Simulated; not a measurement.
# W2N: what the fields show

```cif
data_structure
_symmetry_space_group_name_H-M 'P 1'
_symmetry_Int_Tables_number 1
_cell_length_a 4.8574
_cell_length_b 2.8611
_cell_length_c 17.5896
_cell_angle_alpha 90.000
_cell_angle_beta 90.000
_cell_angle_gamma 90.000
_cell_volume 244.45
loop_
_atom_site_label
_atom_site_type_symbol
_atom_site_fract_x
_atom_site_fract_y
_atom_site_fract_z
_atom_site_occupancy
W1 W 0.00000 0.00000 0.07587 1
W2 W 0.50000 0.50000 0.07587 1
W3 W 0.00000 0.00000 0.92413 1
W4 W 0.50000 0.50000 0.92413 1
W5 W 0.33333 0.00000 0.26229 1
W6 W 0.83333 0.50000 0.26229 1
W7 W 0.16667 0.50000 0.73771 1
W8 W 0.66667 0.00000 0.73771 1
W9 W 0.33333 0.00000 0.41742 1
W10 W 0.83333 0.50000 0.41742 1
W11 W 0.16667 0.50000 0.58258 1
W12 W 0.66667 0.00000 0.58258 1
N1 N 0.00000 0.00000 0.50000 1
N2 N 0.50000 0.50000 0.50000 1
N3 N 0.33333 0.00000 0.15039 1
N4 N 0.83333 0.50000 0.15039 1
N5 N 0.16667 0.50000 0.84961 1
N6 N 0.66667 0.00000 0.84961 1
```

Space group C2/m; a structure from a database of computed crystals, not necessarily the ambient phase; changed on purpose from its base cell (strain +0.0100 x Voigt [1, -1, 0, 0, 0, 0], atoms carried along); computed without spin polarisation.

Level of theory: DFT PBE, scalar-relativistic, plane waves, PAW.

Core electrons are frozen (PAW), and the valence fields are smoothed inside the atomic spheres.

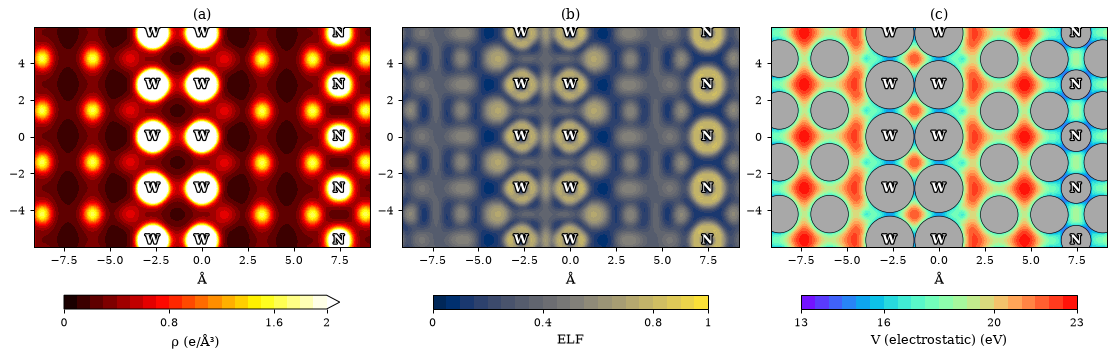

Figure 1. (a) valence charge density (pseudo); (b) ELF; (c) electrostatic potential (local pseudopotential plus Hartree) felt by an electron on the (110) plane of the conventional cell. Grey discs cover the atomic cores in the potential map.

What do the fields say about this system?

- Atoms in the plane: W and N.
- Atoms just off the plane (W, 0.8 Å away and N, 0.8 Å away) can leave unmarked features too.
- W–W (2.67 Å): the density is about 0.58 e/Å³ at the midpoint; the ELF peaks at about 0.65 between the atoms.
- W–W (2.82 Å): ρ is about 0.37 e/Å³ halfway; the ELF is about 0.35 at the midpoint.
- Between the atoms the lowest density in this plane is 0.1 e/Å³.
- The features right at W lie inside the PAW spheres, where the map follows smoothed inner orbitals and isn't to be read closely.
- Outside the cores the potential energy rises away from the atoms and is highest about 2.1 Å from the nearest atoms; its zero is arbitrary.

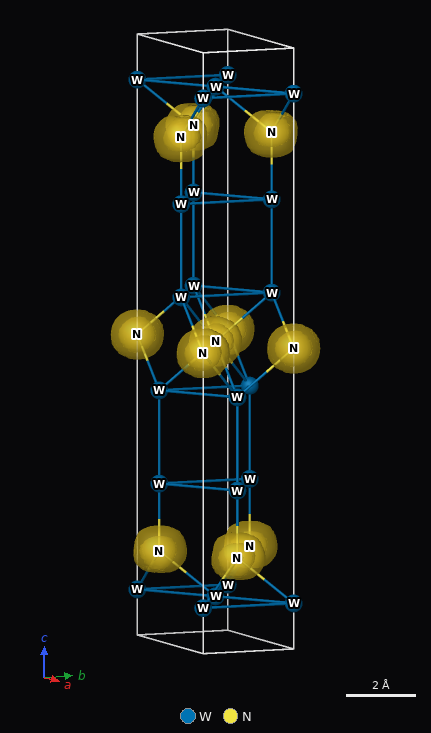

Figure 2. Isosurface of the ELF at 0.75 (yellow), seen slightly off an axis. Core shells and regions of very low density are left out. Sticks mark near contacts.

What do the ELF domains correspond to?

The surface consists of six regions wrapped around N (the valence shell of each), counted in one cell of 18 atoms. Regions shared between cells count once. Profiles from the grid: W–N (1.97 Å): the ELF peaks at about 0.85 in the valence shell of N, 0.6 Å from its nucleus, and drops to about 0.35 between the two atoms.

Does the calculation give a band gap?

It has no gap at the Fermi level in this calculation; for some compounds with open d or f shells that is a failure of the functional, or of the magnetic order tried, and not a property.

Time and hardware: the PBE single point behind this (9 atoms in its input) took 1.8 min of wall time on 2 threads of Arm Neoverse V2, with a peak memory of 1.6 GiB. Launch command: `dft run input.yaml --threads 2 --pin off --max-ram 5120MiB --backend cpu --events-out ev --progress --plain --runs-dir out`. The host was shared with other jobs. The program was a development build.
